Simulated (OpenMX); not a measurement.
**GaCo: 7 runs along one coordinate**

System: GaCo (Pm-3m, 2 atoms in the cell).
Method: Kohn-Sham DFT of a periodic cell, PBE, OpenMX 2013 PBE set, spin-polarised (OpenMX 3.8.5).

The 7 runs differ only in the geometry, by an even scaling of the cell at fixed fractional positions. The structure derives from an entry of the Crystallography Open Database.

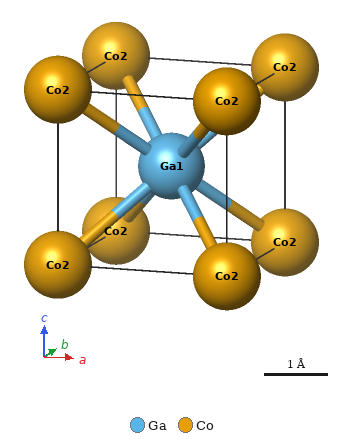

Figure 1. The structure of run 4 (ball-and-stick view of the cell of the calculation, seen slightly off an axis; atoms are numbered from 1 in the order of the input).

**Input of run 4**
```
System.CurrrentDirectory             ./
System.Name                          GaCo
DATA.PATH                            ./DFT_DATA13
level.of.stdout                      1
level.of.fileout                     1
Species.Number                       2
<Definition.of.Atomic.Species
  Ga  Ga7.0-s3p2d2           Ga_PBE13
  Co  Co6.0H-s3p2d1          Co_PBE13H
Definition.of.Atomic.Species>

Atoms.Number                         2
Atoms.SpeciesAndCoordinates.Unit     FRAC
<Atoms.SpeciesAndCoordinates
    1  Ga    0.5000000000    0.5000000000    0.5000000000   6.500  6.500
    2  Co    0.0000000000    0.0000000000    0.0000000000   9.500  7.500
Atoms.SpeciesAndCoordinates>

Atoms.UnitVectors.Unit               Ang
<Atoms.UnitVectors
     2.8780000000    0.0000000000    0.0000000000
     0.0000000000    2.8780000000    0.0000000000
     0.0000000000    0.0000000000    2.8780000000
Atoms.UnitVectors>

scf.XcType                           GGA-PBE
scf.SpinPolarization                 on
scf.ElectronicTemperature            580.226
scf.energycutoff                     350.0
scf.maxIter                          160
scf.EigenvalueSolver                 band
scf.Kgrid                            9 9 9
scf.Mixing.Type                      rmm-diisk
scf.Init.Mixing.Weight               0.01
scf.Min.Mixing.Weight                0.001
scf.Max.Mixing.Weight                0.2
scf.Mixing.History                   40
scf.Mixing.StartPulay                15
scf.criterion                        1.0e-8
scf.stress.tensor                    on
MD.Type                              nomd
```

Command:
```bash
openmx GaCo.dat -nt 1 > GaCo.std
```

Run 3 has the same physical settings and fractional positions; its lattice vectors (Å) are:
```
   2.858684    0.000000    0.000000
   0.000000    2.858684    0.000000
   0.000000    0.000000    2.858684
```

**Results, with one run withheld**

```tsv
run	volume per atom (Å³)	free energy per atom, from the lowest run given (meV)
1	11.204	82.93
2	11.442	52.66
3	11.681	?
4	11.919	13.47
5	12.157	4.06
6	12.396	0.00
7	12.634	0.35
```

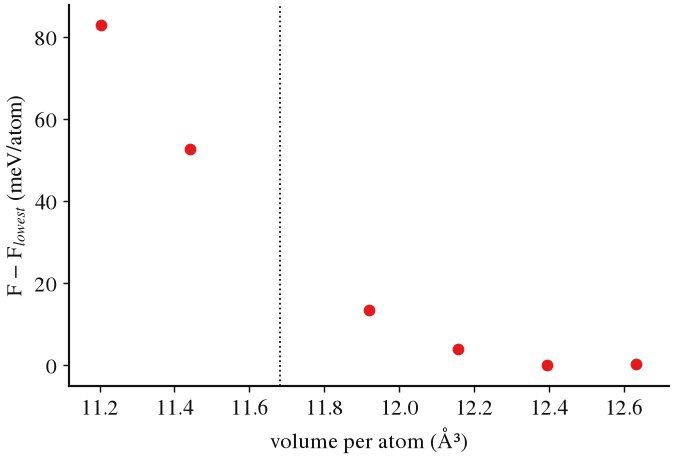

Figure 2. Free energy per atom of the runs given; the dotted line marks run 3.

Fit the runs given and predict run 3.

A cubic polynomial in V^(−2/3) (the Birch–Murnaghan form), fitted to the 6 runs given, misses them by at most 0.26 meV per atom. With x = V^(−2/3) − 0.19142 Å⁻², it reads F = 12.617 + 4762.4 x + 4.3859e+05 x² + 1.1791e+06 x³ (meV per atom). At run 3 it gives 29.59 meV per atom, and the run itself gives 29.65. The fit has its minimum at 12.480 Å³ per atom, where V d²F/dV² gives 165 GPa: the bulk modulus at this level, since symmetry fixes the shape and the positions.

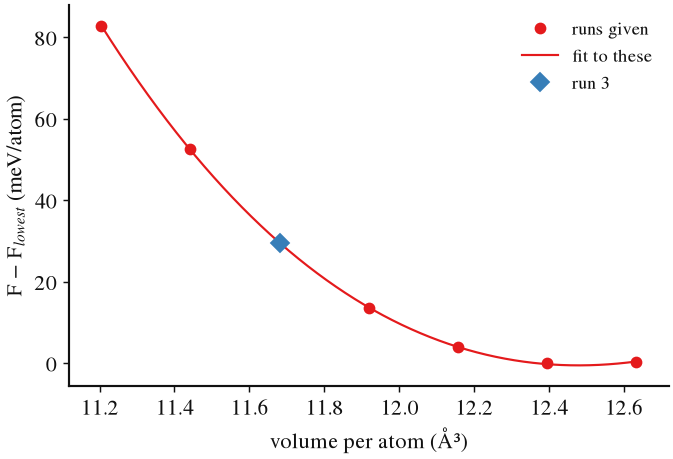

Figure 3. The fit and the withheld run.

**Some lines of the output (run 3)**
```
[...]
  Cell_Volume =    157.650354563600 (Bohr^3)
        Total energy (Hartree) at MD = 1
   kloop=0
   kloop=1
   kloop=364
```

Notes: With a small basis of atomic orbitals these values can differ much from converged plane-wave results.

Cost: 7 timed runs behind this (PBE single point; inputs of 2 atoms) needed 2.8 to 3.3 min of wall time each (median 3 min), on one thread of Arm Neoverse V2. The hosts were shared with other jobs.
